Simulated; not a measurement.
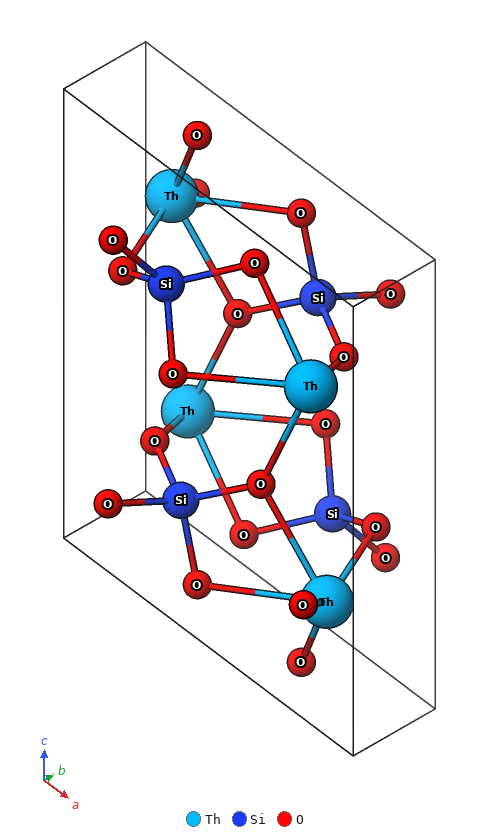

A ball-and-stick rendering, viewed slightly off an axis. The conventional unit cell is outlined; an atom on or near a face, edge or corner is repeated at each equivalent position.

Size of the cell: a = 6.563 Å, b = 7.037 Å, c = 8.158 Å, α = 90.00°, β = 125.58°, γ = 90.00°.

Bonding distances used: O–Si up to 2.05 Å, O–Th up to 3.06 Å (cut-off distances).

The composition is ThSiO4.

Question: What surrounds each Si atom?

Answer: Each Si has four O in a distorted tetrahedral arrangement at about 1.6 Å.

Question: What is the topology of the bonding, in broad terms?

Answer: The bonds build a three-dimensional framework.

Origin of the cell: a structure as deposited in the Crystallography Open Database. It was relaxed with DFT PBE, scalar-relativistic, plane waves, PAW under a constraint or pressure on the cell, so some stress remains.

Run time: the PBE fixed-volume relaxation behind this (24 atoms in its input) took 2.3 min of wall time on 8 threads of Arm Neoverse N1. The host was shared, so the time is rough. The program was a development build.
